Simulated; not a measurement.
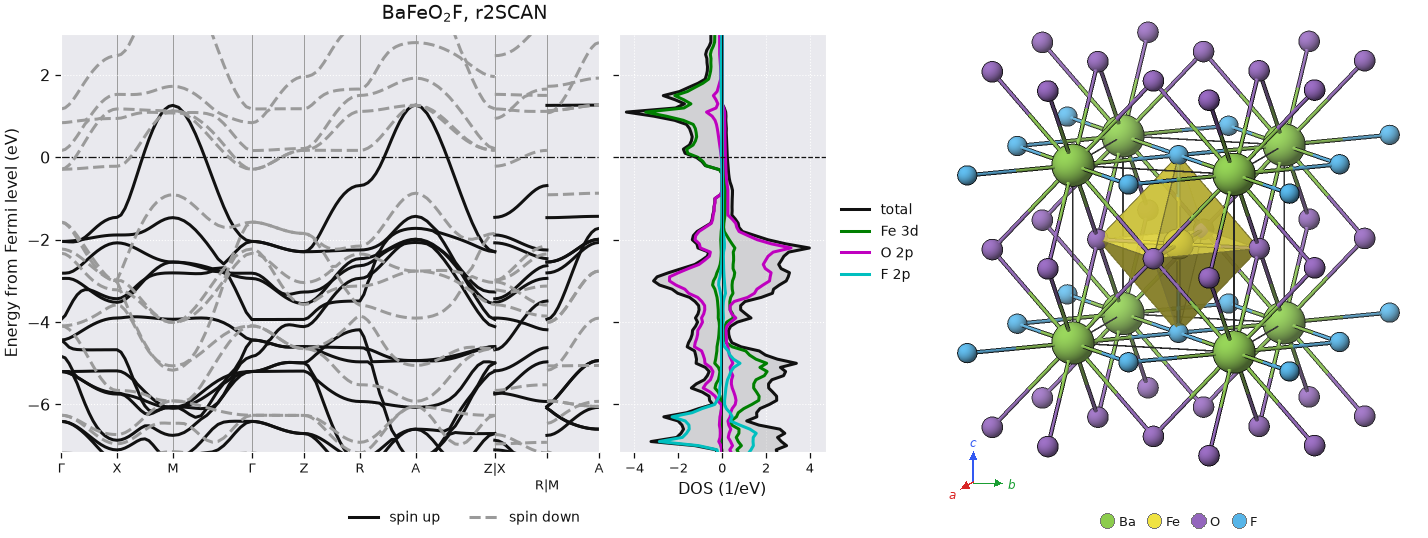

Band structure and density of states of BaFeO$_{2}$F, space group P4/mmm, 5 atoms in the cell, beside the structure. DFT r2SCAN, scalar-relativistic, plane waves, PAW, spin-polarised, 10×10×8 k mesh, 500 eV cutoff, Gaussian smearing of 0.1 eV. Energies are counted from the Fermi level. The partial curves are projected on Löwdin-orthogonalised atomic shells. Spin-down states are drawn negative.

A metal: 1 spin-up and 2 spin-down bands cross the Fermi level along this path. Bands cross the Fermi level on Γ–X, X–M, M–Γ, Γ–Z, R–A, A–Z and X–R, and not on Z–R and M–A. At Γ the nearest levels lie 0.29 eV below and 0.17 eV above the Fermi level. The density of states at the Fermi level isn't well fixed here: it changes fast, and within 0.3 eV it runs from 0.4 to 2 per eV and cell.

The run may have settled in a state above the lowest, so this need not be the ground state.

Cost: a run of the r2SCAN single point behind this (5 atoms in its input) took 5.2 min on 2 threads of Arm Neoverse V1, with a peak memory of 2.5 GiB. The host was shared, so the time is rough. The program was a development build.
